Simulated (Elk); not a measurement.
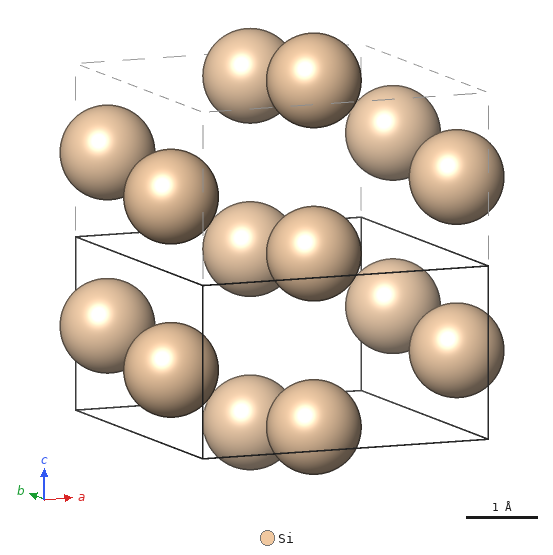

Spheres-only drawing of the structure, looking slightly off an axis. The solid frame is a single conventional unit cell within a 1×1×2 block.

- The element is silicon.
- It belongs to space group Imma (No. 74) and has a body-centred orthorhombic lattice.
- The cell holds four atoms.
- Each Si is bonded to six Si at about 2.3 to 2.5 Å.

The model was built from a structure as deposited in the Crystallography Open Database. The cell was then strained or its atoms displaced on purpose. It was run through Elk as a DFT input.

Cost: the Elk run behind this (2 atoms in its input) took 3.2 min of wall time on one thread (processor not recorded).
